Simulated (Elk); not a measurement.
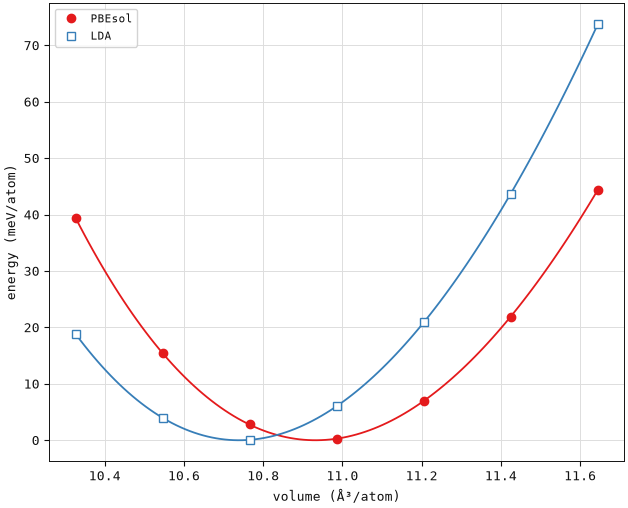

Plotted: energy against volume, with one curve for each functional, for TaC (space group Fm-3m).

Calculation (Elk 11.2.3 (patched build)): all-electron LAPW DFT, no spin polarisation; energies at scaled volumes of the given cell, shape and fractions fixed, counted from the fit's minimum, third-order Birch-Murnaghan fit. All runs: no spin polarisation.

k mesh 10×10×10; occupations Fermi–Dirac; smearing width 0.05 eV; potentials APW+lo converged.

Tabulate the plotted points.

PBEsol:
```
volume (Å³/atom)  energy (meV/atom)
           10.33              39.48
           10.55              15.48
           10.77               2.79
           10.99               0.27
           11.21               6.94
           11.42              21.91
           11.64              44.32
```

LDA:
```
volume (Å³/atom)  energy (meV/atom)
           10.33              18.86
           10.55               3.98
           10.77               0.08
           10.99               6.03
           11.21              20.88
           11.42              43.73
           11.64              73.75
```

Wall times with 2 atoms in the input: LDA equation of state, 2.9 min on 4 threads of Arm Neoverse V2; PBEsol single point, 7.9 min on 4 threads of AMD EPYC 7571. Launch command: `OMP_NUM_THREADS=4 elk`. Each time covers all that its run computed. The hosts were shared, so the times are rough.
